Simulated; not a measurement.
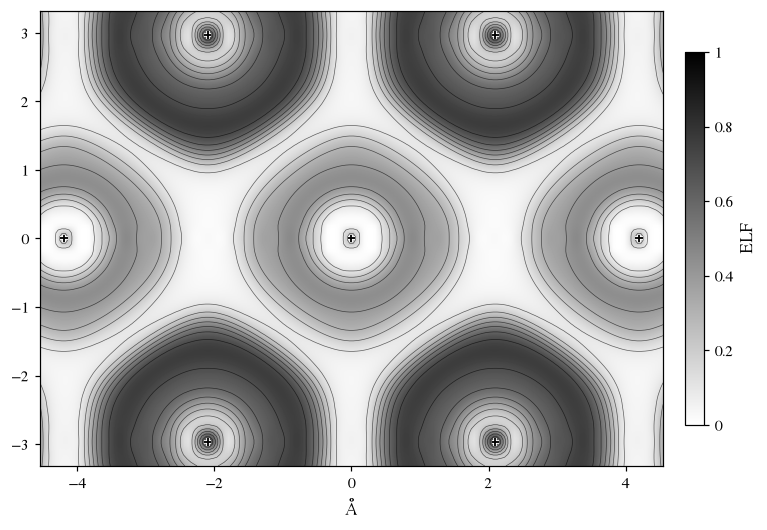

The electron localisation function on a plane through atoms (crosses mark nuclei in the plane).

Theory: DFT r2SCAN, scalar-relativistic, plane waves, PAW.

Candidates:
A. TlI, a = 4.20 Å, b = 4.20 Å, c = 4.20 Å, α = 90.00°, β = 90.00°, γ = 90.00°. Space group Pm-3m.
B. TlF, a = 3.71 Å, b = 3.71 Å, c = 6.32 Å, α = 90.00°, β = 90.00°, γ = 90.00°. Space group I4/mmm; computed pressure about 2 GPa in this cell.
C. AgCl, a = 3.86 Å, b = 3.98 Å, c = 5.55 Å, α = 90.00°, β = 90.00°, γ = 90.00°. Space group Immm; changed on purpose from its base cell (strain +0.0300 x Voigt [0, 0, 0, 1, 0, 0], atoms carried along).

### Which candidate gave the map?

Candidate A: TlI on the (110) plane of the conventional cell, which holds Tl and I. Tl–I (3.64 Å): the ELF peaks at about 0.75 in the valence shell of I, 1.3 Å from its nucleus, and drops to about 0.10 between the two atoms.

Cost: 3 timed runs behind this (r2SCAN single point; inputs of 2 atoms) took 8.8 to 15 s of wall time each, on one thread of Arm Neoverse V1. The hosts were shared, so the times are rough. The program was a development build.
